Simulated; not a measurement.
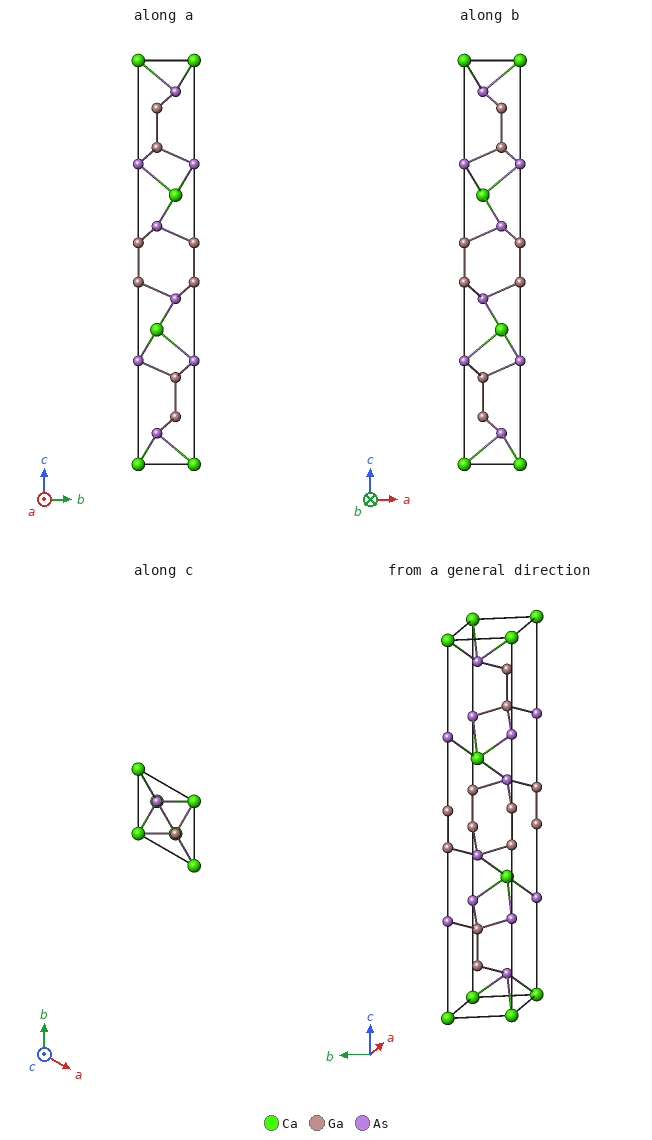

View along the a axis, along the b axis, along the c axis and from a general direction, drawn as a ball-and-stick model. The edges of the conventional unit cell are marked.

Determine the stoichiometry.

Answer. CaGa$_{2}$As$_{2}$. The cell holds 3 Ca, 6 Ga, 6 As, counting shared atoms by their share.

To which lattice type does it belong?

Answer. Rhombohedral (trigonal R) lattice; the crystal system is trigonal.

Give the space group.

Answer. R-3m (No. 166), with Ca on 3a, Ga on 6c and As on 6c.

Starting structure: a structure listed in the Materials Project. Earlier steps of the study may have refined or changed the cell and positions. It went into a calculation with the program.

At this level of theory the cell isn't at rest (stretched, at -5 GPa), so its distances can differ from those at equilibrium, the more so the softer the solid.

The PBE single point behind this (5 atoms in its input) took 20 s (wall time) on one thread (processor not recorded). The command was `dft run input.yaml --threads 1 --pin off --max-ram 1331MiB --backend cpu --events-out ev --progress --plain --runs-dir out`. The program was a development build.
